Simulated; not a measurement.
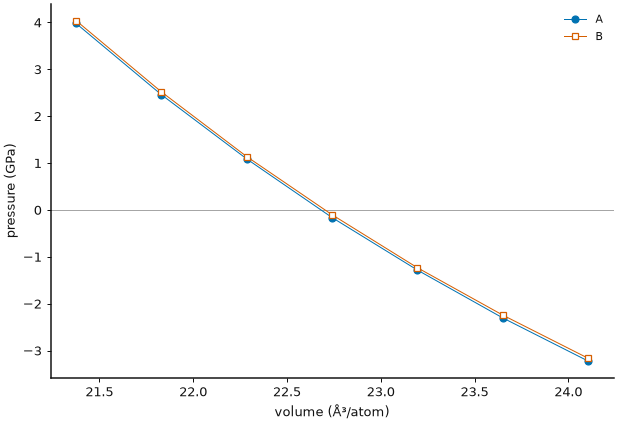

The figure shows the pressure against volume, with one curve for each functional, for MgS (space group F-43m). The labels are replaced by letters. In alphabetical order the cases are: HSE06; PBE0.

Calculation: plane-wave DFT, no spin polarisation; energies at scaled volumes of the given cell, shape and fractions fixed, counted from the fit's minimum, third-order Birch-Murnaghan fit. All runs: no spin polarisation.

```csv
setting,value
k mesh,6×6×6
occupations,Fermi–Dirac
smearing width,0.05 eV
potentials,built-in PAW
wave cutoff,420 eV
density cutoff,1680 eV
```

Question: Which letter stands for which functional?

Answer: A: PBE0; B: HSE06.

Cost: 16 timed runs behind this took 12 s to 2.9 min of wall time each (median 22 s), on 2 threads of AMD EPYC 7R13 (Zen 3), plus one NVIDIA H100 GPU for 14 of the runs. Shared hosts; development build.
